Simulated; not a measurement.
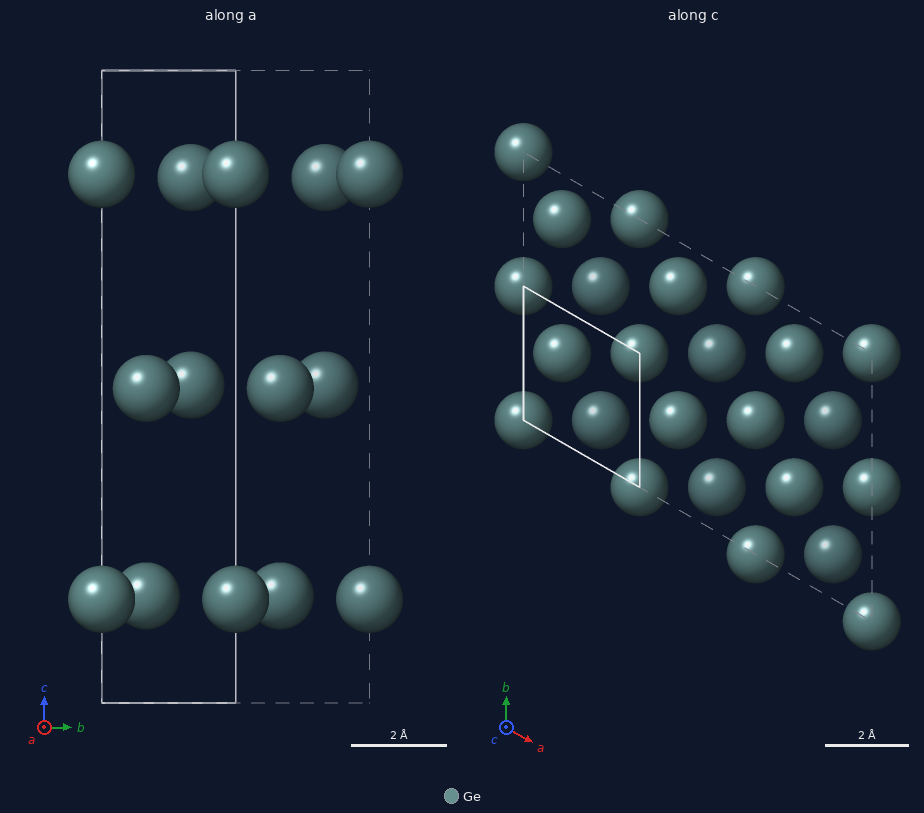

We look at a spheres-only model of the crystal along the a axis and along the c axis. One conventional unit cell is drawn solid; the view covers 3×2×1 cells.

Ge, space group R-3m (No. 166), a = 3.27 Å, b = 3.27 Å, c = 13.36 Å, α = 90.00°, β = 90.00°, γ = 120.00°.

Calculation details: DFT PBEsol, scalar-relativistic, plane waves, PAW; a kinetic-energy cutoff of 420 eV, k-points about 0.19 Å⁻¹ apart, Gaussian smearing of 0.01 eV, no spin polarisation.

Question: How large a gap does the method give, if there is one?

Answer: A semiconductor at this level, with a gap of 0.25 eV on the k-mesh (the true edges may lie between mesh points, so the gap can be somewhat smaller).

Question: Under what pressure is the structure?

Answer: The computed pressure is 96.2 GPa (compressed: it would expand). The stress isn't hydrostatic: its largest component is 144.7 GPa in size.

The cell started as a structure as deposited in the Crystallography Open Database, with elements exchanged, so it need not be a known form of the compound. The cell was then strained or its atoms displaced on purpose. A calculation with the program used it as input.

At this level of theory the cell isn't at rest (compressed, at 96 GPa and force components up to 1.1 eV/Å), so its distances can differ from those at equilibrium, the more so the softer the solid.

The PBEsol single point behind this (2 atoms in its input) took 7.2 s of wall time on one thread (processor not recorded). Launch command: `dft run input.yaml --threads 1 --pin off --max-ram 1331MiB --backend cpu --events-out ev --progress --plain --runs-dir out`. The program was a development build.
